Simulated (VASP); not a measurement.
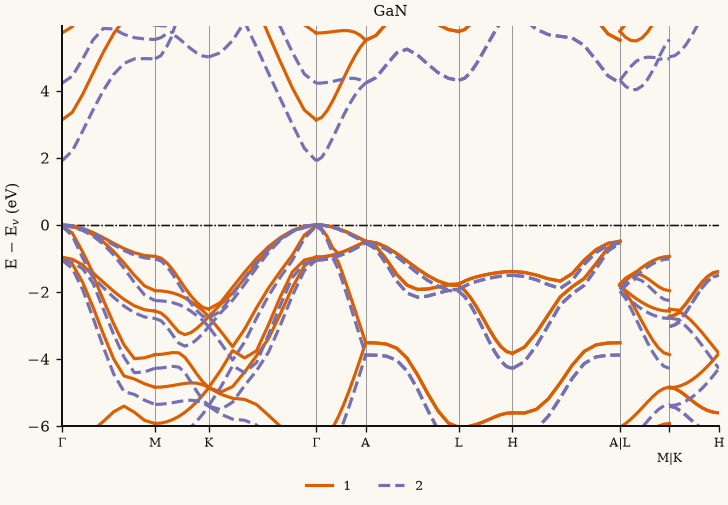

Band structures of wurtzite GaN, space group P6_3mc (No. 186), 4 atoms in the cell (a = 3.181 Å, c = 5.181 Å (hexagonal axes)), by two methods on the same cell. Each is counted from its own valence-band top.

Q: Which curve is which? The methods: TB-mBJ, PBEsol.

A: 1 is TB-mBJ; 2 is PBEsol. TB-mBJ gives a gap of 3.13 eV along the path and PBEsol gives a gap of 1.91 eV along the path.

Settings. TB-mBJ: VASP PAW PBE potentials, release 64 (Ga_d, N), no spin polarisation, no spin-orbit coupling, 12×12×6 k mesh, 520 eV cutoff, Gaussian smearing of 0.02 eV (VASP 6.6.1). PBEsol: VASP PAW PBE potentials, release 64 (Ga_d, N), no spin polarisation, no spin-orbit coupling, 12×12×6 k mesh, 520 eV cutoff, Gaussian smearing of 0.02 eV (VASP 6.6.1).

The PAW data sets were made with another functional. The cell was derived from a database entry in an earlier step, so it needn't be the measured one. LDA, GGA and most meta-GGA functionals understate gaps. TB-mBJ: this is a model potential built to give gaps, with no total energy.

Wall-clock times with 4 atoms in the input: PBEsol band structure, 3 min; TB-mBJ band structure, 12 min. They ran on one MPI rank of Intel Xeon Platinum 8559C (Emerald Rapids). Launch command: `mpirun -np 1 vasp_std > vasp.out`. This isn't a like-for-like benchmark. The hosts were shared, so the times are rough.
